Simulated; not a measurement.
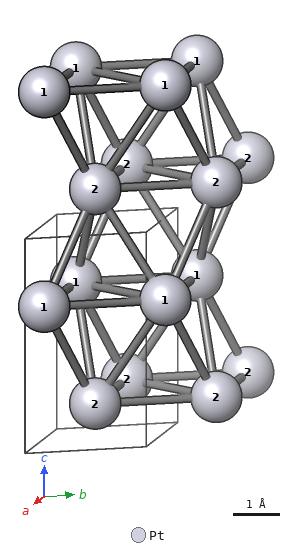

The starting point is a crystal of Pt (set up in P6_3/mmc). A ball-and-stick model of the cell of the calculation, repeated 2 × 2 × 2 with one cell outlined, seen slightly off an axis.

All numbers below come from DFT r2SCAN, scalar-relativistic, plane waves, PAW. Set-up: plane-wave cutoff 500 eV; k-point mesh 18 × 18 × 10; occupations gaussian; smearing width 0.1 eV; no spin polarisation.

The variant: The volume is changed by +6.0 %. The cell's shape and the atoms are relaxed at that volume.

Input file:
```yaml
crystal:
  lattice:
    - [2.7806183467, 0.0, 0.0]
    - [-1.3903091734, 2.4080861265, 0.0]
    - [0.0, 0.0, 4.8796391769]
  atoms:
    - { symbol: Pt, position: [0.6666666667, 0.3333333333, 0.75] }
    - { symbol: Pt, position: [0.3333333333, 0.6666666667, 0.25] }
basis:
  ecutwfc: 500
kpoints:
  mp_grid: { grid: [18, 18, 10] }
hamiltonian:
  xc: r2scan
scf:
  occupations: { method: gaussian, width: 0.1 }
output:
  forces: true
  stress: true
  eigenvalues: true
relax:
  adjacent_minimum: "off"
  f_tol: 0.01
  max_steps: 30
  cell: { stress_tol: 0.1, fix: [volume] }
```

Run as
```bash
dft run input.yaml --threads 1 --pin off --max-ram 2560MiB --backend cpu --events-out ev --progress --plain --runs-dir out
```

Question: Predict the response.

Answer: Energy change: +39.7 meV per atom. Pressure: 0.0 GPa before, −12.8 GPa after. It is metallic before and after. The volume changes by +6.0 %, with a = b 2.733 → 2.774 Å (+1.5 %), c 4.765 → 4.904 Å (+2.9 %). The atoms keep their places relative to the cell (all moves are under 0.005 Å). Near-neighbour distances before and after: Pt–Pt 2.858 → 2.929 Å, Pt–Pt 2.733 → 2.774 Å. The space group stays P6_3/mmc (No. 194).

The changed structure in the same view:

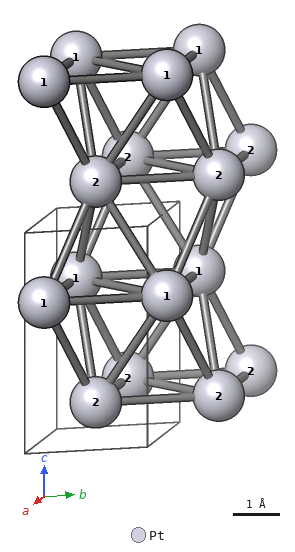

Wall-clock times with 2 atoms in the input: r2SCAN single point, 50 s; r2SCAN fixed-volume relaxation, 56 s. They ran on one thread of Arm Neoverse V2. The times give a sense of scale, and aren't a controlled comparison. The hosts were shared, so the times are rough. The program was a development build.
